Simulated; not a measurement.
## Electronic structure of SnO2 in real space

```
Sn O
1.0
    -3.23826    3.41349    3.41351
     3.23826   -3.41349    3.41351
     3.23826    3.41349   -3.41351
Sn O
4 8
Direct
  0.00000 0.25000 0.75000
  0.00000 0.75000 0.25000
  0.50000 0.50000 0.50000
  0.50000 0.00000 0.00000
  0.19342 0.19342 0.50000
  0.69342 0.75000 0.94342
  0.19342 0.69342 0.00000
  0.30658 0.75000 0.55658
  0.69342 0.25000 0.44342
  0.30658 0.25000 0.05658
  0.80658 0.30658 0.00000
  0.80658 0.80658 0.50000
```

Space group P4₂/mnm; a cell that goes back to a database of computed crystals (as listed there, or changed since), not necessarily the ambient phase.

These are results of DFT PBE, scalar-relativistic, plane waves, PAW, not measurements.

The density is the valence pseudo-density of a PAW calculation; it isn't the true density close to the nuclei.

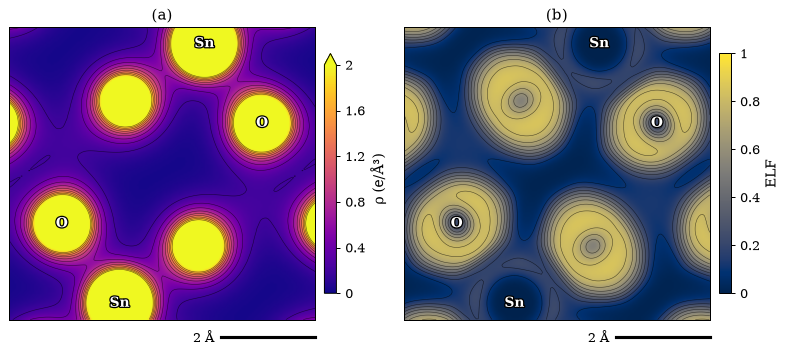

Figure 1. (a) valence pseudo-density; (b) electron localisation function on the (101̄) plane of the calculation cell.

**Interpret the plot.**

The plane passes through Sn and O nuclei.
Atoms just off the plane (O, 0.3 Å away) can leave unmarked features too.
Sn–O (2.09 Å): ρ at the midpoint is about 0.61 e/Å³; the ELF peaks at about 0.80 in the valence shell of O, 0.6 Å from its nucleus, and is about 0.25 at the midpoint (no shared electron pair shows on this line).
Between the atoms the lowest density in this plane is 0.03 e/Å³.
The ELF also peaks beside O, away from the bonds: lone-pair regions.

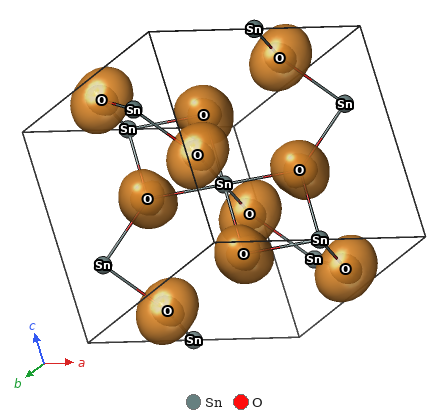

Figure 2. Isosurface of the ELF at 0.75 (orange), seen at an oblique angle. Core shells and regions of very low density are left out. Sticks mark near contacts.

**Describe the localisation domains.**

The ELF exceeds this value in eight regions wrapped around O (the valence shell of each), counted in one cell of 12 atoms. Any copies at cell faces, edges or corners count once.

**Does the calculation give a band gap?**

It is gapped, with a Kohn–Sham gap of 0.68 eV on the k-point mesh, an upper bound to the gap of this method.

A run of the PBE cell relaxation behind this (12 atoms in its input) took 1.9 min on 2 threads of Arm Neoverse V1, with a peak memory of 0.65 GiB. The command was `dft run input.yaml --threads 2 --pin off --max-ram 5120MiB --backend cpu --events-out ev --progress --plain --runs-dir out`. The host was shared, and the program was a development build.
